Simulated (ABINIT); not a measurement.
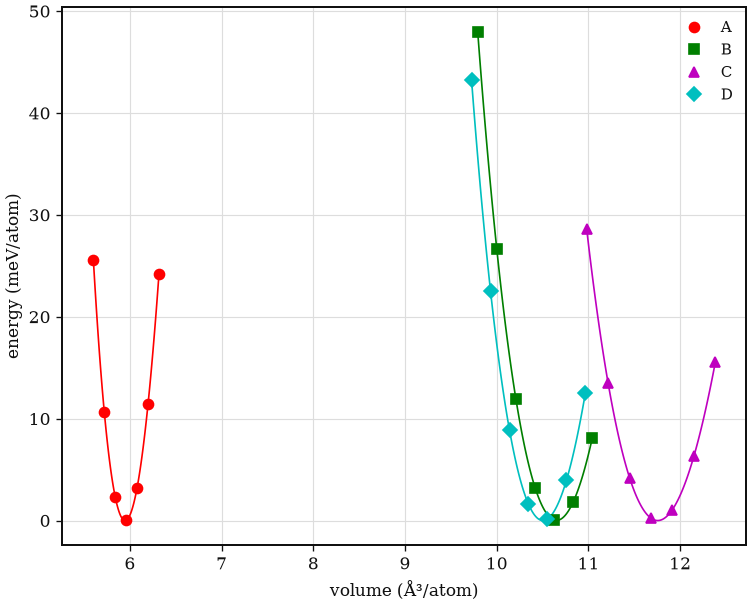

Plotted: energy against volume, with one curve for each compound, for AlN, BN, BP and SiC (all in space group F-43m (No. 216)). The labels are replaced by letters.

Method: plane-wave DFT, no spin polarisation; energies at scaled volumes of the given cell, shape and fractions fixed, counted from the fit's minimum, third-order Birch-Murnaghan fit (ABINIT 10.8.3). Level: PBE.

- occupations: Fermi–Dirac
- smearing width: 0.05 eV
- potentials: PseudoDojo NC SR PBE v0.5 standard

### Which letter stands for which compound?

A: BN; B: AlN; C: BP; D: SiC.

Note: pressures at fixed basis lie under the slope of the energies.

Time and hardware: 4 timed runs behind this (PBE equation of state; inputs of 2 atoms) took 61 s to 1.8 min of wall time each, on one thread of various AMD EPYC and Arm Neoverse processors. The hosts were shared with other jobs.
